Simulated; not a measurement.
LiBi (space group P4/mmm, No. 123): the input geometry of an electronic-structure calculation (not necessarily at equilibrium).

```xyz
2
Lattice="3.3206 0.0000 0.0000 0.0000 3.3206 0.0000 0.0000 0.0000 4.3198" Properties=species:S:1:pos:R:3 pbc="T T T"
Li    1.6603    1.6603    2.1599
Bi    0.0000    0.0000    0.0000
```

Bonds are taken as Bi–Bi below 3.7 Å; Li is left out of the net, as the electropositive filling of the structure. Atoms with one bond or none are removed and atoms with two bonds are replaced by edges, until no such atom is left.

What net does this leave?

The result is a uninodal 4-connected, two-periodic (layers) net: Bi is a 4-connected node. It is the sql net, known from the square lattice. The layers lie parallel to (001).

| node | links | point symbol | coordination sequence |
| --- | --- | --- | --- |
| Bi | 4 | 4⁴·6² | 4 8 12 16 |

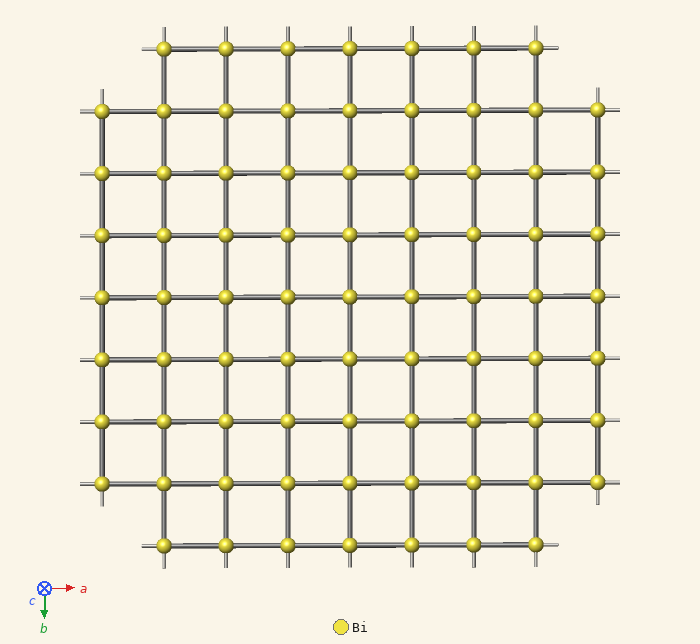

Nodes are coloured by topological kind. One layer is drawn. Short stubs are edges that leave the cut-out.

The PBEsol single point behind this (2 atoms in its input) took 7.6 s on one thread (processor not recorded). The program was a development build.
